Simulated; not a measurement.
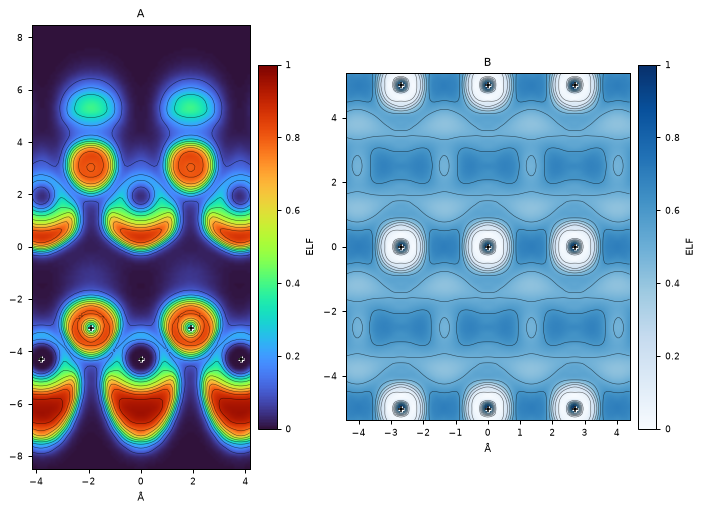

The ELF of 2 systems, each on a plane through atoms (crosses mark nuclei in the plane).

Computed with an electronic-structure code, DFT PBE+D3(BJ), scalar-relativistic, plane waves, PAW.

System 1: Al, the (010) plane of the conventional cell. Space group P6₃/mmc; a point of a scan over the structure, not its minimum; a cell that goes back to a database of computed crystals (as listed there, or changed since), not necessarily the ambient phase; computed pressure about 2 GPa in this cell; PAW files of the earlier set (soft_1).

```
CELL_PARAMETERS angstrom
2.69620 0.00000 0.00000
-1.34810 2.33498 0.00000
0.00000 0.00000 10.03950
ATOMIC_POSITIONS crystal
Al 0.00000 0.00000 0.00000
Al 0.33333 0.66667 0.25000
Al 0.00000 0.00000 0.50000
Al 0.66667 0.33333 0.75000
```

System 2: SnO (slab), the (100) plane of the calculation cell, a cut from vacuum to vacuum. A point of a scan over the structure, not its minimum; PAW files of the earlier set (soft_1).

```yaml
crystal:
  lattice:
    - [3.82015, 0.00030, 0.00000]
    - [-0.00030, 3.82015, 0.00000]
    - [0.00000, 0.00000, 22.22608]
  atoms:
    - { symbol: Sn, position: [0.99995, 0.99995, 0.20246] }
    - { symbol: O, position: [0.99995, 0.49995, 0.25562] }
    - { symbol: O, position: [0.49995, 0.99995, 0.25562] }
    - { symbol: Sn, position: [0.49995, 0.49995, 0.30878] }
    - { symbol: Sn, position: [0.87495, 0.99995, 0.48200] }
    - { symbol: O, position: [0.87495, 0.49995, 0.53516] }
    - { symbol: O, position: [0.37495, 0.99995, 0.53516] }
    - { symbol: Sn, position: [0.37495, 0.49995, 0.58832] }
```

Which map belongs to which system?

Panel A is system 2, SnO: the plane holds Sn and O. Sn–O (2.25 Å): the ELF peaks at about 0.85 in the valence shell of O, 0.6 Å from its nucleus, and is about 0.20 at the midpoint (no localised pair shows between them). Panel B is system 1, Al: the plane holds Al. Al–Al (2.70 Å): the ELF peaks at about 0.70 between the atoms.

Timing: of two timed runs behind this (PBE+D3(BJ) single point; inputs of 4 to 8 atoms), the shorter took 2.8 s of wall time and the longer 21 s, on 2 threads of Arm Neoverse V1. Launch command of the longer: `dft run input.yaml --threads 2 --pin off --max-ram 6144MiB --backend cpu --events-out ev --progress --plain --runs-dir out`. The hosts were shared, and the program was a development build.
